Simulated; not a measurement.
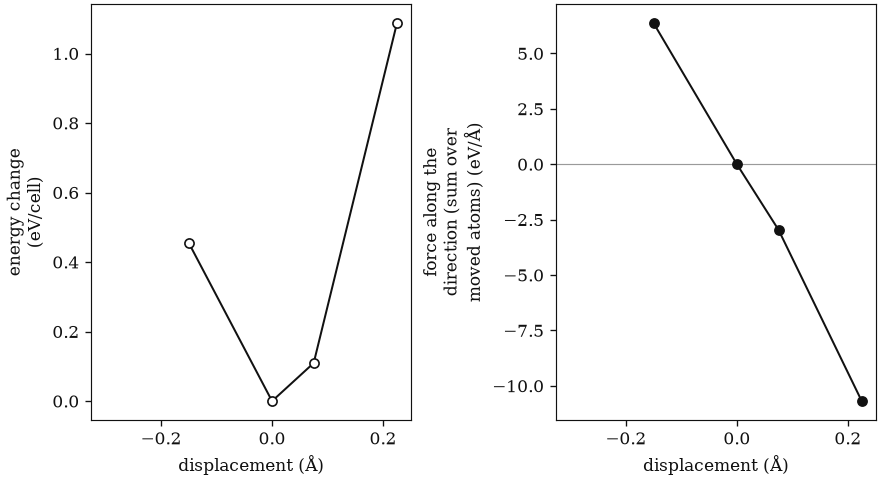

The figure shows the energy change and force along the direction (sum over moved atoms) against displacement for PbF₄, space group I4/mmm (No. 139).

The given structure:
```xyz
5
Lattice="-2.1235 2.1235 4.0150 2.1235 -2.1235 4.0150 2.1235 2.1235 -4.0150" Properties=species:S:1:pos:R:3 pbc="T T T"
Pb    0.0000    0.0000    0.0000
F     0.0000    0.0000    1.9673
F     0.0000    0.0000    6.0626
F     0.0000    2.1235    0.0000
F     2.1235    0.0000    0.0000
```

Computed with an electronic-structure code: all atoms of one element of a crystal moved along a line, all else fixed, by plane-wave density functional theory with PAW datasets, free energies less that of the undisturbed cell; scalar-relativistic. Level: LDA, no spin polarisation.

wave cutoff 420 eV; k mesh 10×10×10; occupations Gaussian; smearing width 0.05 eV; k shift (0, 0, 0) (mesh steps); start as given; moved element Pb; direction (0, 0, 1) (Cartesian unit vector).

The point at displacement −0.300 Å is left out of the plot. What does the calculation give there?

```csv
displacement (Å),energy change (eV/cell),force along the direction (sum over moved atoms) (eV/Å)
-0.300,2.09,16.4
```

Note: reference crystal is not relaxed.

Timing: 5 of the runs behind this (LDA single point; inputs of 5 atoms) needed 12 to 25 s of wall time each (median 23 s), on one thread (processor not recorded). The program was a development build.
